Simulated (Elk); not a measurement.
**A series of single points on TaSeS**

System: TaSeS (P3m1, 3 atoms in the cell).
Method: Kohn-Sham DFT of a periodic cell, RPBE, APW+lo converged, no spin polarisation (Elk 11.2.3 (patched build)).

The 7 runs differ only in the geometry, by an even scaling of the cell at fixed fractional positions. The structure derives from a Materials Project entry.

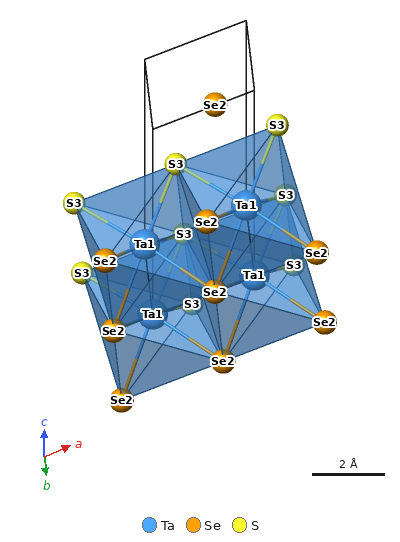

Figure 1. The structure of run 4 (polyhedral view of the cell of the calculation, seen at an oblique angle; polyhedra are completed across the faces of the cell; atoms are numbered from 1 in the order of the input). An atom can appear more than once, as a periodic image.

**Input of run 4**
```python
from ase import Atoms
from dftd3.ase import DFTD3
from dftd4.ase import DFTD4
from ase.calculators.elk import ELK, ElkProfile

atoms = Atoms(['Ta', 'Se', 'S'],
              cell=[[3.4333277683, 0.0000000000, 0.0000000000],
                    [-1.7166638842, 2.9733490669, 0.0000000000],
                    [0.0000000000, 0.0000000000, 6.3999500000]],
              scaled_positions=[[0.0000000000, 0.0000000000, 0.0105970000],
                                [0.6666666667, 0.3333333333, 0.7439080000],
                                [0.3333333333, 0.6666666667, 0.2454950000]],
              pbc=True)
params = {
    'tasks': [[0]],
    'xctype': [100, 117, 130],
    'ngridk': [6, 6, 3],
    'rgkmax': 10.0,
    'gmaxvr': 20.0,
    'lmaxapw': 10,
    'lmaxo': 10,
    'nrmtscf': 1.5,
    'nxlo': 2,
    'lorbcnd': True,
    'nempty': 8,
    'epspot': 1e-06,
    'epsengy': 1e-05,
    'maxscl': 120,
    'stype': 3,
    'swidth': 0.001837466,
    'tforce': True,
}
atoms.calc = ELK(profile=ElkProfile(command="elk", sppath="./"), directory=".", **params)
print("forces (eV/A)")
print(atoms.get_forces().round(5))
print("energy (eV)", atoms.get_potential_energy())
for name, calc in [('D3', DFTD3(method='rpbe', damping='d3zero')), ('D3(BJ)', DFTD3(method='rpbe', damping='d3bj')), ('D4', DFTD4(method='rpbe'))]:
    copy = atoms.copy()
    copy.calc = calc
    print("dispersion", name, "energy (eV)", copy.get_potential_energy())
print("Fermi level (eV)", atoms.calc.get_fermi_level())
```

Command:
```bash
OMP_NUM_THREADS=4 python run.py
```

Lattice vectors (Å) and fractional positions of run 4:
```
   3.433328    0.000000    0.000000
  -1.716664    2.973349    0.000000
   0.000000    0.000000    6.399950
Ta  0.000000  0.000000  0.010597
Se  0.666667  0.333333  0.743908
S   0.333333  0.666667  0.245495
```

Run 5 has the same physical settings and fractional positions; its lattice vectors (Å) are:
```
   3.456066    0.000000    0.000000
  -1.728033    2.993041    0.000000
   0.000000    0.000000    6.442335
```

**Results, with one run withheld**

| run | volume per atom (Å³) | free energy per atom, from the lowest run given (meV) |
| --- | --- | --- |
| 1 | 20.471 | 49.13 |
| 2 | 20.907 | 25.52 |
| 3 | 21.342 | 9.52 |
| 4 | 21.778 | 0.38 |
| 5 | 22.213 | ? |
| 6 | 22.649 | 0.00 |
| 7 | 23.085 | 7.62 |

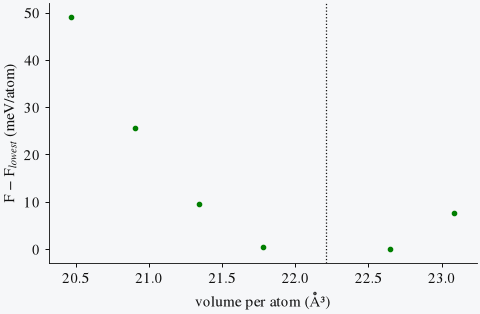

Figure 2. Free energy per atom of the runs given; the dotted line marks run 5.

What should run 5 give?

A cubic polynomial in V^(−2/3) (the Birch–Murnaghan form), fitted to the 6 runs given, misses them by at most 0.01 meV per atom. With x = V^(−2/3) − 0.12864 Å⁻², it reads F = 1.977 + 4319.3 x + 1.0222e+06 x² + 1.0783e+06 x³ (meV per atom). At run 5 it gives −2.60 meV per atom, and the run itself gives −2.61. The fit has its minimum at 22.221 Å³ per atom, where V d²F/dV² gives 104 GPa. Cell shape and fractional positions are held, so this is the stiffness under even scaling; the relaxed bulk modulus wasn't computed and can be far lower in a crystal of layers, chains or molecules like this one.

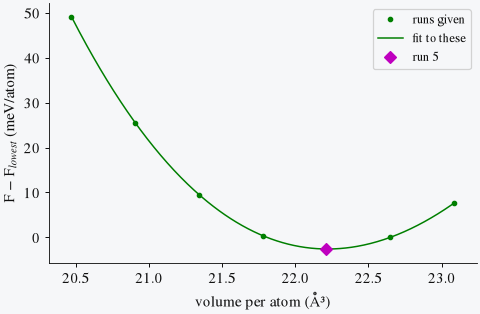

Figure 3. The fit and the withheld run.

**End of the output (run 5)**
```
[...]
 total in muffin-tins        :    115.8585405
 total calculated charge     :    122.9991965
 total charge                :    123.0000000
 error                       :   0.8035214371E-03

┌──────────────────────────────┐
│ Self-consistent loop stopped │
└──────────────────────────────┘

Warning : core states of species 2 leak from the muffin-tin :   0.3864249707E-03

Warning : core states of species 3 leak from the muffin-tin :   0.4206471413E-03

Wrote STATE.OUT

Warning : forces can be off the total's slope at a low rgkmax or by a GGA

Forces :
 species :    1 (Ta)
  atom :    1
   Hellmann-Feynman          :     0.00000000    0.00000000    0.05743848
   IBS                       :    -0.00000000    0.00000000   -0.05939654
   total force               :    -0.00000000    0.00000000   -0.00195806
   total magnitude           :     0.00195806
 species :    2 (Se)
  atom :    1
   Hellmann-Feynman          :     0.00000000    0.00000000   -0.45752599
   IBS                       :    -0.00000000    0.00000000    0.46521290
   total force               :     0.00000000    0.00000000    0.00768691
   total magnitude           :     0.00768691
 species :    3 (S)
  atom :    1
   Hellmann-Feynman          :     0.00000000    0.00000000    0.46582674
   IBS                       :    -0.00000000   -0.00000000   -0.47155559
   total force               :     0.00000000   -0.00000000   -0.00572885
   total magnitude           :     0.00572885
```

The program warns: core states of species 2 leak from the muffin-tin; core states of species 3 leak from the muffin-tin; forces can be off the total's slope: 2 to 8 per cent in diamond at rgkmax 7 and under, 4e-4 Ha/bohr in iron by PBE: check them with a larger rgkmax. Spin–orbit coupling is left out, which matters for Ta. The cell holds an odd number of electrons but the run has no spin polarisation.

Cost: 7 timed runs behind this (RPBE equation of state; inputs of 3 atoms) took 4.7 to 5.9 min of wall time each (median 5.1 min), on 4 threads of Arm Neoverse V1. The hosts were shared, so the times are rough.
